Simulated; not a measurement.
# Calculations on TaN

### Relaxation

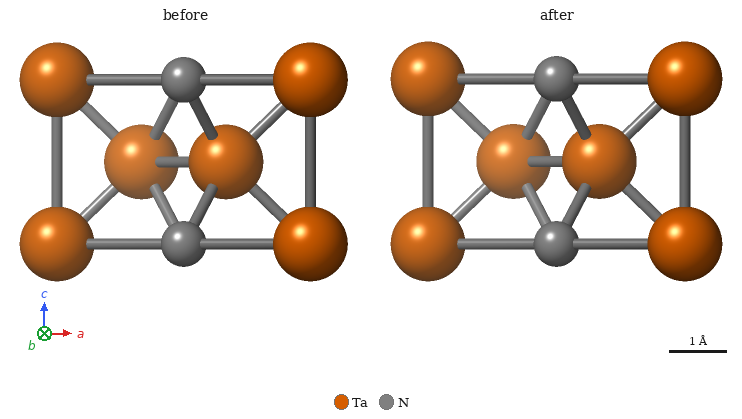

The structure of crystalline TaN (set up in P6/mmm) (coarse preliminary run) before (left) and after (right) a relaxation, at one scale.

A ball-and-stick model of the cell of the calculation, seen along the b axis.

Computed with an electronic-structure code, DFT PBE, scalar-relativistic, plane waves, PAW.

Input file:
```yaml
crystal:
  lattice:
    - [5.1849992558, 0.0, 0.0]
    - [-2.5924996279, 4.4903410741, 0.0]
    - [0.0, 0.0, 2.908]
  atoms:
    - { symbol: Ta, position: [0.0, 0.0, 0.0] }
    - { symbol: Ta, position: [0.3333333333, 0.6666666667, 0.5] }
    - { symbol: Ta, position: [0.6666666667, 0.3333333333, 0.5] }
    - { symbol: "N", position: [0.5, 0.0, 0.0] }
    - { symbol: "N", position: [0.5, 0.5, 0.0] }
    - { symbol: "N", position: [0.0, 0.5, 0.0] }
basis:
  ecutwfc: 420
kpoints:
  mp_grid: { grid: [6, 6, 8] }
hamiltonian:
  xc: pbe
scf:
  occupations: { method: gaussian, width: 0.1 }
output:
  forces: true
  stress: true
  eigenvalues: true
relax:
  adjacent_minimum: "off"
  f_tol: 0.05
  max_steps: 80
  cell: { stress_tol: 0.5 }
```

Launched with:
```bash
dft run input.yaml --threads 4 --pin off --max-ram 9216MiB --backend cpu --events-out ev --progress --plain --runs-dir out
```

Summarise the run.

The atoms keep their places relative to the cell (all moves are under 0.005 Å). The drawn cell changes as follows: a = b 5.185 → 5.257 Å (+1.4 %), c 2.908 → 2.925 Å (+0.6 %); the volume changes by +3.4 %. Among the contacts that change: Ta2–Ta3 2.994 → 3.035 Å, Ta1–Ta2 3.328 → 3.369 Å, Ta1–N4 2.592 → 2.629 Å, Ta2–N4 2.087 → 2.108 Å. The space group stays P6/mmm (No. 191). After 3 accepted moves (4 points after the start) the energy has fallen by 73.4 meV per cell of the calculation. All forces vanish by symmetry, so only the cell relaxes. The pressure goes from 10.35 to 0.17 GPa. At 1 point the geometry stayed and the basis and grid were re-selected for the new cell (energy shift of 8.1 meV per cell of the calculation at most each time). Cost: 6 s on 4 threads of Arm Neoverse V1 (shared host), peak memory 0.41 GiB.

### Dynamics

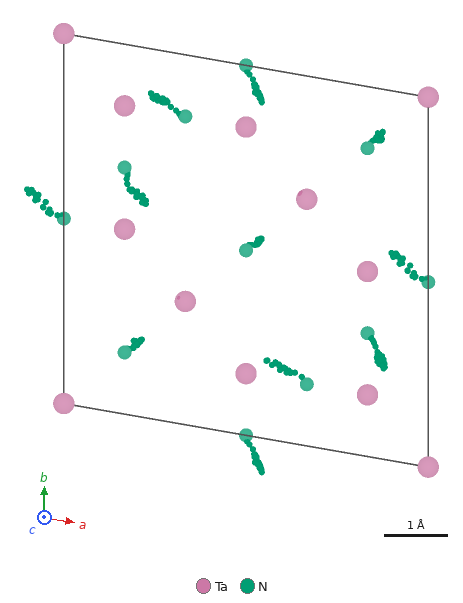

First-principles dynamics of an 18-atom cell of TaN (set up in P6/mmm), 158 fs long. Dots mark each atom's position at evenly spaced times, in the colour of its element; spheres stand at the starting positions. Seen along the c axis in the simulation cell.

Method: DFT PBE, scalar-relativistic, plane waves, PAW. Set-up: plane-wave cutoff 420 eV; k-point mesh 3 × 3 × 3; Fermi-Dirac smearing 0.05 eV; Langevin thermostat (NVT); set temperature 150 K; time step 2 fs; friction 0.02 per fs.

Question: How do the atoms move?

Answer: In the second half of the run the atoms are, in the root-mean-square, this far from where they began (common drift taken out): N 0.57 Å, Ta 0.06 Å. The potential energy sinks well below that of the force-free first frame, so the starting arrangement isn't stable at these settings: the atoms shift into a lower-energy one. The mean temperature in the second half is 588 K (standard deviation 216 K). That is above the set 150 K, because the structure releases potential energy faster than the thermostat removes it. The potential energy is still drifting at the end, so the run hasn't reached equilibrium. The potential energy in the second half lies on average 365 meV per atom below the first frame. The mean pressure there is −1.0 GPa.

### Dynamics

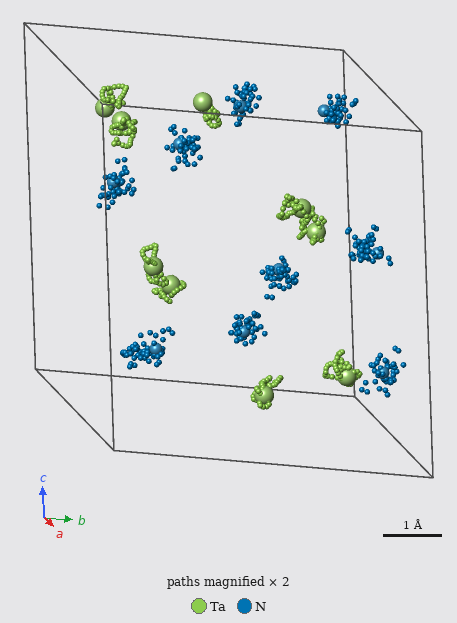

First-principles dynamics of an 18-atom cell of TaN, 410 fs long. It starts from the last geometry of an earlier run, with fresh velocities. Dots mark each atom's position at evenly spaced times, in the colour of its element; spheres stand at the starting positions. The excursions are magnified 2 times. Seen slightly off an axis in the simulation cell.

Theory: DFT PBE, scalar-relativistic, plane waves, PAW. Run with plane-wave cutoff 420 eV; k-point mesh 3 × 3 × 3; Fermi-Dirac smearing 0.0948 eV; volume 1.03 times that of the reference crystal; Langevin thermostat (NVT); set temperature 1100 K; time step 2 fs; friction 0.02 per fs.

The input:
```yaml
crystal:
  lattice:
    - [2.6578394421, -4.603512952, 2.9507317729]
    - [2.6578394421, 4.603512952, 2.9507317729]
    - [-5.3156788841, 0.0, 2.9507317729]
  atoms:
    - { symbol: Ta, position: [0.3191667599, 0.3582127007, 0.3464808149] }
    - { symbol: Ta, position: [0.6356033239, 0.702172796, 0.6688535531] }
    - { symbol: Ta, position: [-0.0322767343, 0.0153920897, -0.016804954] }
    - { symbol: Ta, position: [0.8188259622, 0.5213517069, 0.1579887926] }
    - { symbol: Ta, position: [0.1385113817, 0.8629216171, 0.4965723533] }
    - { symbol: Ta, position: [0.4627444618, 0.1862089753, 0.8398603957] }
    - { symbol: Ta, position: [0.1454838792, 0.5189253981, 0.8466641769] }
    - { symbol: Ta, position: [0.4806593232, 0.8633533685, 0.1602481599] }
    - { symbol: Ta, position: [0.8179547178, 0.1870569655, 0.5036201212] }
    - { symbol: "N", position: [0.5181271441, 0.5497018837, -0.0769303251] }
    - { symbol: "N", position: [0.8579585328, 0.8875510363, 0.2610225075] }
    - { symbol: "N", position: [0.1830811237, 0.2203479974, 0.6003631946] }
    - { symbol: "N", position: [0.8428766303, 0.2759541977, 0.870303234] }
    - { symbol: "N", position: [0.1846989043, 0.614647761, 0.2003606872] }
    - { symbol: "N", position: [0.5092797405, -0.0335074844, 0.5307020681] }
    - { symbol: "N", position: [-0.0970407484, 0.5605588066, 0.5441224938] }
    - { symbol: "N", position: [0.2270325451, 0.8799110689, 0.8688655033] }
    - { symbol: "N", position: [0.5831810305, 0.2420690931, 0.2144410547] }
basis:
  ecutwfc: 420
kpoints:
  mp_grid: { grid: [3, 3, 3], shift: [0.0, 0.0, 0.0] }
hamiltonian:
  xc: pbe
scf:
  occupations: { method: fermi_dirac, width: 0.0948 }
  lower_state_search: "off"
  convergence: { dr2_threshold: 1.0e-07 }
output:
  forces: true
  stress: true
md:
  timestep: 2.0
  n_steps: 205
  ensemble: nvt_langevin
  temperature: 1100.0
  initial_velocities: maxwell_boltzmann
  seed: 79941
  friction: 0.02
```

Launched with:
```bash
dft run input.yaml --threads 4 --pin off --max-ram 9216MiB --backend cpu --events-out ev --progress --plain --runs-dir out
```

Question: How do the atoms move?

Answer: In the second half of the run the atoms are, in the root-mean-square, this far from where they began (common drift taken out): N 0.17 Å, Ta 0.16 Å. That is small against the typical shortest distance between atoms in the first frame, about 2.1 Å: the atoms vibrate about their sites and the arrangement holds.

Cost: 25 min on 4 threads of Arm Neoverse V1, with other jobs on the host, peak memory 0.94 GiB.
